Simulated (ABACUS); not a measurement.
# Energy of Co along an even scaling of the cell

System: Co (P6₃/mmc, 2 atoms in the cell).
Method: Kohn-Sham DFT of a periodic cell, PBE, PseudoDojo NC SR 0.4.1 PBE standard, spin-polarised (ABACUS 3.10.1).

The 7 runs differ only in the geometry, by an even scaling of the cell at fixed fractional positions. The structure derives from a Materials Project entry.

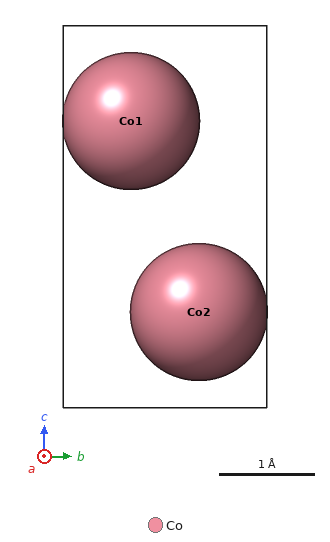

Figure 1. The structure of run 4 (spheres-only view of the cell of the calculation, along the a axis; atoms are numbered from 1 in the order of the input).

## The input of run 4
```
INPUT_PARAMETERS
suffix              Co
calculation         scf
basis_type          pw
pseudo_dir          ./
symmetry            1
dft_functional      pbe
ecutwfc             97
pseudo_rcut         10
nspin               2
nbands              23
ks_solver           dav
smearing_method     fd
smearing_sigma      0.00367493
scf_thr             1e-08
scf_nmax            100
mixing_type         broyden
mixing_beta         0.4
cal_force           1
cal_stress          1
kpar                4
```

## File STRU of run 4
```
ATOMIC_SPECIES
Co 58.9332 Co.upf

LATTICE_CONSTANT
1.8897261246

LATTICE_VECTORS
2.4719999032 0.0000000000 0.0000000000
-1.2359999516 2.1408147143 0.0000000000
0.0000000000 0.0000000000 4.0211440800

ATOMIC_POSITIONS
Direct

Co
0.0
2
0.6666666667 0.3333333333 0.7500000000 1 1 1 mag 2
0.3333333333 0.6666666667 0.2500000000 1 1 1 mag 2
```

## File KPT of run 4
```
K_POINTS
0
Gamma
12 12 7 0 0 0
```

Command:
```bash
OMP_NUM_THREADS=1 mpirun -np 4 abacus > log
```

Run 5 differs from it as follows:
```diff
-2.4719999032 0.0000000000 0.0000000000
--1.2359999516 2.1408147143 0.0000000000
-0.0000000000 0.0000000000 4.0211440800
+2.4883712406 0.0000000000 0.0000000000
+-1.2441856203 2.1549927084 0.0000000000
+0.0000000000 0.0000000000 4.0477749493
```

## Results, with one run withheld

```csv
run,volume per atom (Å³),"free energy per atom, from the lowest run given (meV)",pressure (GPa)
1,10.002,54.64,21.44
2,10.215,30.03,15.52
3,10.427,12.95,10.13
4,10.640,2.69,5.25
5,10.853,?,?
6,11.066,0.00,−3.10
7,11.279,6.47,−6.71
```

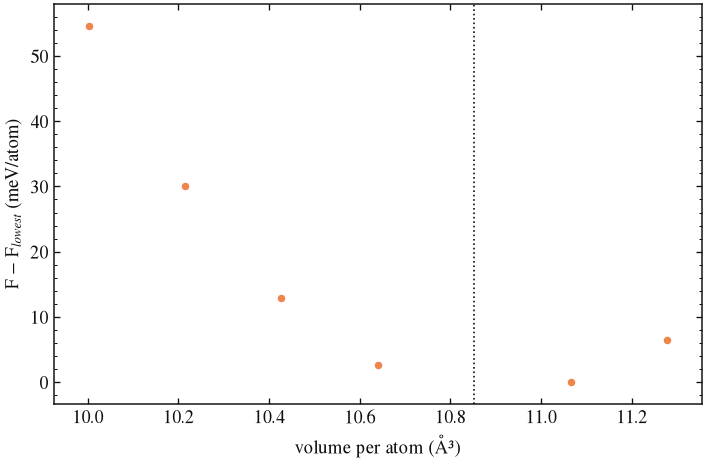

Figure 2. Free energy per atom of the runs given; the dotted line marks run 5.

What should run 5 give?

A cubic polynomial in V^(−2/3) (the Birch–Murnaghan form), fitted to the 6 runs given, misses them by at most 0.03 meV per atom. With x = V^(−2/3) − 0.20738 Å⁻², it reads F = 4.5683 + 3094.5 x + 3.8939e+05 x² + 1.5112e+05 x³ (meV per atom). At run 5 it gives −1.45 meV per atom, and the run itself gives −1.43. The slope of the fit gives a pressure −dF/dV of 0.94 GPa there, and the run prints 0.87 GPa. The two needn't agree exactly: the fit is approximate, and the printed stress carries an error of its own. The fit has its minimum at 10.901 Å³ per atom, where V d²F/dV² gives 209 GPa. Cell shape and fractional positions are held, so this is the stiffness under even scaling; the relaxed bulk modulus wasn't computed.

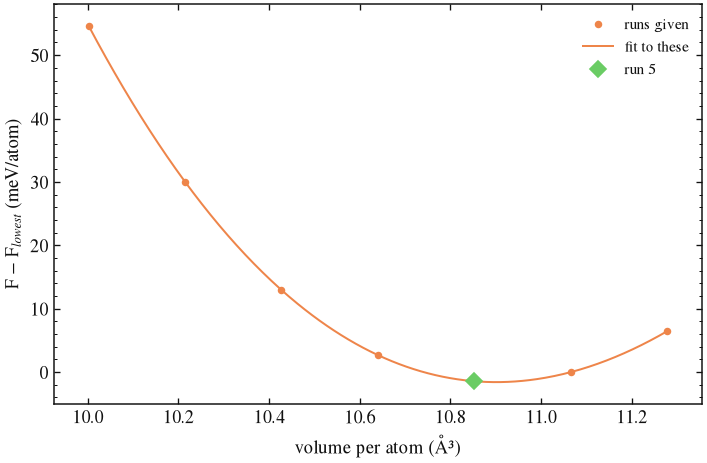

Figure 3. The fit and the withheld run.

## Some lines of the output (run 5)
```
[...]
                             Volume (A^3) = 21.7059
 E_Fermi        1.4250394752         19.3886567375
 E_Fermi        1.4053290415         19.1204825297
 E_Fermi        1.4101251546         19.1857369951
 E_Fermi        1.4115610548         19.2052734196
 E_Fermi        1.4112874652         19.2015510429
 E_Fermi        1.4113037813         19.2017730349
 E_Fermi        1.4112892469         19.2015752834
 E_KS(sigma->0) -612.1475026687      -8328.6940527640
 E_Fermi        1.4112684789         19.2012927204
 final etot is -8328.7017342 eV
 EFERMI = 19.20129272 eV
 TOTAL-PRESSURE: 8.699152 KBAR
 !FINAL_ETOT_IS -8328.7017342296421702 eV
```

Time and hardware: 7 timed runs behind this (PBE equation of state; inputs of 2 atoms) took 27 to 33 s of wall time each (median 30 s), on 4 MPI ranks of Intel Xeon 6975P-C (Granite Rapids). The hosts were shared, so the times are rough.
